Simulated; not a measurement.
Here is a crystal structure:

```xyz
2
Lattice="3.3509 0.0000 0.0000 0.0000 3.3509 0.0000 0.0000 0.0000 3.3509" Properties=species:S:1:pos:R:3 pbc="T T T"
Ta    0.0000    0.0000    0.0000
Ta    1.6755    1.6755    1.6755
```

Before looking at a picture, describe the arrangement of atoms.

Answer. The element is tantalum. It is body-centred cubic, space group Im-3m (No. 229). Type of structure: body-centred cubic (W type). The cell holds two atoms. About every Ta there are eight Ta in a cubic arrangement at 2.90 Å. Some metal-metal contacts may not be counted. The bonds build a three-dimensional framework.

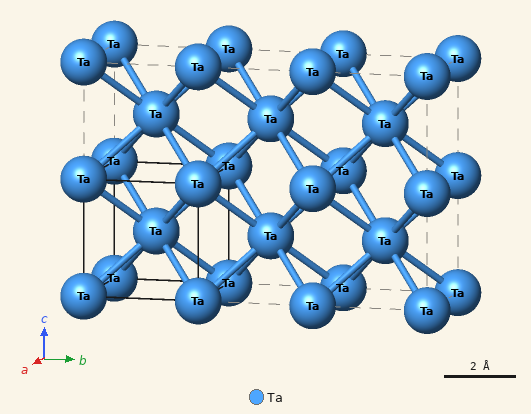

View slightly off an axis, drawn as a ball-and-stick model. The solid box is one conventional unit cell, and 1×3×2 cells are shown. Colours: tantalum blue.

Source of the structure: a structure as deposited in the Crystallography Open Database. The cell was then strained or its atoms displaced on purpose. An electronic-structure calculation with the program was run on it.

At this level of theory the cell isn't at rest (stretched, at -5 GPa), so its distances can differ from those at equilibrium, the more so the softer the solid.

Timing: the PBE single point behind this took 2.3 s (wall time) on one thread (processor not recorded). Command: `dft run input.yaml --threads 1 --pin off --max-ram 1331MiB --backend cpu --events-out ev --progress --plain --runs-dir out`. The program was a development build.
